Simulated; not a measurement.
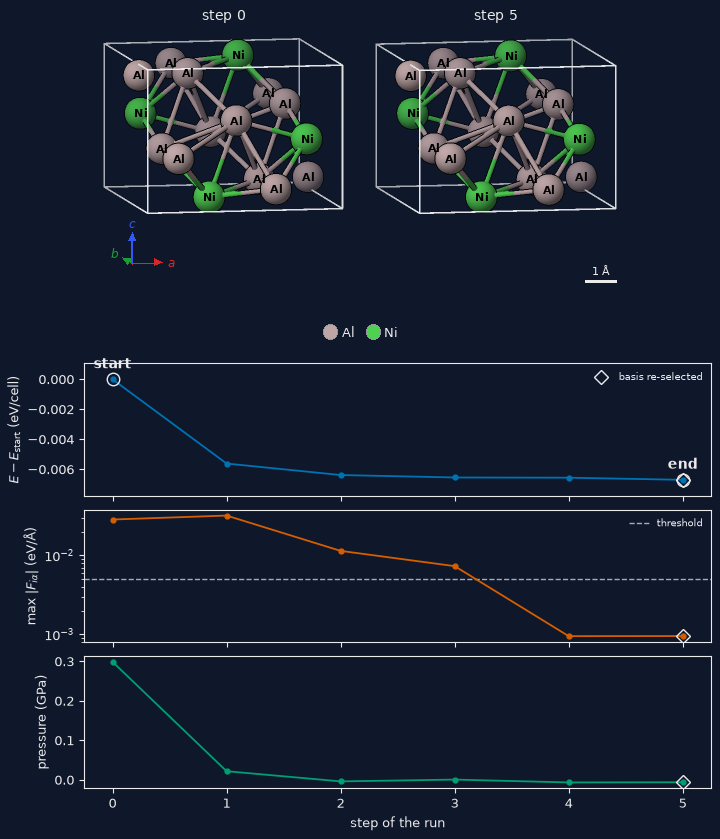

First and last geometry of a relaxation of a crystal of Al3Ni (set up in Pnma), with the history of the run. Style: ball-and-stick. Shown: the cell of the calculation, slightly off an axis.

The calculation used DFT r2SCAN, scalar-relativistic, plane waves, PAW.

Input
```yaml
crystal:
  lattice:
    - [6.55890518, 0.0, 0.0]
    - [0.0, 7.30433827, 0.0]
    - [0.0, 0.0, 4.77057136]
  atoms:
    - { symbol: Al, position: [0.01038413, 0.25, 0.91571248] }
    - { symbol: Al, position: [0.17132076, 0.44389873, 0.36380374] }
    - { symbol: Al, position: [0.17132076, 0.05610127, 0.36380374] }
    - { symbol: Al, position: [0.32867924, 0.55610127, 0.86380374] }
    - { symbol: Al, position: [0.67132076, 0.44389873, 0.13619626] }
    - { symbol: Al, position: [0.82867924, 0.94389873, 0.63619626] }
    - { symbol: Al, position: [0.67132076, 0.05610127, 0.13619626] }
    - { symbol: Al, position: [0.82867924, 0.55610127, 0.63619626] }
    - { symbol: Al, position: [0.32867924, 0.94389873, 0.86380374] }
    - { symbol: Al, position: [0.51038413, 0.25, 0.58428752] }
    - { symbol: Al, position: [0.98961587, 0.75, 0.08428752] }
    - { symbol: Al, position: [0.48961587, 0.75, 0.41571248] }
    - { symbol: Ni, position: [0.87107884, 0.25, 0.44428404] }
    - { symbol: Ni, position: [0.37107884, 0.25, 0.05571596] }
    - { symbol: Ni, position: [0.12892116, 0.75, 0.55571596] }
    - { symbol: Ni, position: [0.62892116, 0.75, 0.94428404] }
basis:
  ecutwfc: 500
kpoints:
  mp_grid: { grid: [6, 6, 8] }
hamiltonian:
  xc: r2scan
scf:
  occupations: { method: gaussian, width: 0.1 }
output:
  forces: true
  stress: true
  eigenvalues: true
  write_density: true
  write_potential: true
  elf: true
  volumetric_format: npy
relax:
  adjacent_minimum: "off"
  f_tol: 0.005
  max_steps: 80
  cell: { stress_tol: 0.05 }
```

Run as
```bash
dft run input.yaml --threads 4 --pin off --max-ram 10240MiB --backend cpu --events-out ev --progress --plain --runs-dir out
```

Did the run converge, and what did it change?

Answer. It converged. After 4 accepted moves (5 points after the start) the energy has fallen by 6.7 meV per cell of the calculation. The largest force component goes from 0.028 to 0.00095 eV/Å. Pressure: 0.30 GPa at the start and −0.01 GPa at the end. The SCF was repeated once at an unchanged geometry on a basis and grid sized afresh for the cell, which shifted the energy by 0.1 meV per cell of the calculation at most. The largest moves relative to the cell, 0.016 Å, are those of 8 atoms (Al2, Al3, Al4, Al5 and others). Al9 goes roughly along [1 −1 3]. Largest moves by element: Al 0.016 Å, Ni 0.007 Å. The volume changes by +0.2 %, with a 6.559 → 6.597 Å (+0.6 %), b 7.304 → 7.308 Å (+0.1 %), c 4.771 → 4.751 Å (−0.4 %). Among the contacts that change: Al10–Ni14 2.682 → 2.670 Å, Al10–Ni13 2.458 → 2.469 Å, Al2–Al3 2.833 → 2.821 Å, Al1–Al6 2.863 → 2.873 Å. The space group stays Pnma (No. 62). The run took 3 min on 4 threads of Oxide Virtual Turin-like Processor (Zen 5), with other jobs on the host, peak memory 1.9 GiB.

```json
{"step": "0", "E − E(0), meV/atom": "0.00", "largest force component, eV/Å": "0.0285", "pressure, GPa": "0.30", "volume, Å³/atom": "14.284", "note": ""}
{"step": "1", "E − E(0), meV/atom": "-0.35", "largest force component, eV/Å": "0.0320", "pressure, GPa": "0.02", "volume, Å³/atom": "14.316", "note": ""}
{"step": "2", "E − E(0), meV/atom": "-0.40", "largest force component, eV/Å": "0.0114", "pressure, GPa": "0.00", "volume, Å³/atom": "14.318", "note": ""}
{"step": "3", "E − E(0), meV/atom": "-0.41", "largest force component, eV/Å": "0.0073", "pressure, GPa": "0.00", "volume, Å³/atom": "14.316", "note": ""}
{"step": "4", "E − E(0), meV/atom": "-0.41", "largest force component, eV/Å": "0.0010", "pressure, GPa": "-0.01", "volume, Å³/atom": "14.317", "note": ""}
{"step": "5", "E − E(0), meV/atom": "-0.42", "largest force component, eV/Å": "0.0010", "pressure, GPa": "-0.01", "volume, Å³/atom": "14.317", "note": "same geometry, new basis"}
```

Limits of the set-up: an element that often carries a moment was run without spin polarisation.
